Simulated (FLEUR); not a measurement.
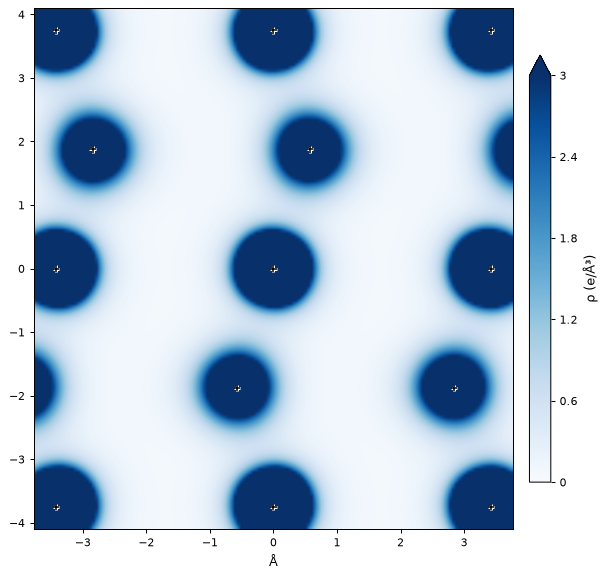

The total electron density on a plane through atoms (crosses mark nuclei in the plane).

The calculation used Kohn-Sham DFT of a periodic cell, PBEsol, all-electron in FLEUR MaX-R8.1 (later development tree).

Candidates:
A. TePt, a = 3.96 Å, b = 3.96 Å, c = 19.98 Å, α = 90.00°, β = 90.00°, γ = 120.00°. Space group R-3m.
B. CuO, a = 4.68 Å, b = 3.42 Å, c = 5.13 Å, α = 90.00°, β = 99.54°, γ = 90.00°. Space group C2/c; not relaxed (largest force 0.4 eV/Å).
C. PbO, a = 3.99 Å, b = 3.99 Å, c = 5.01 Å, α = 90.00°, β = 90.00°, γ = 90.00°. Space group P4/nmm; not relaxed (largest force 0.3 eV/Å).

### Which candidate gave the map?

Candidate B: CuO on the (101) plane of the conventional cell, which holds Cu and O. Cu–O (1.96 Å): ρ at the midpoint is about 0.62 e/Å³.

Timing: 3 timed runs behind this (PBEsol single point; inputs of 4 atoms) needed 2.8 to 36 min of wall time each, on 1 to 4 threads or MPI ranks of Arm Neoverse V1 or Intel Xeon Platinum 8375C (Ice Lake). The hosts were shared with other jobs.
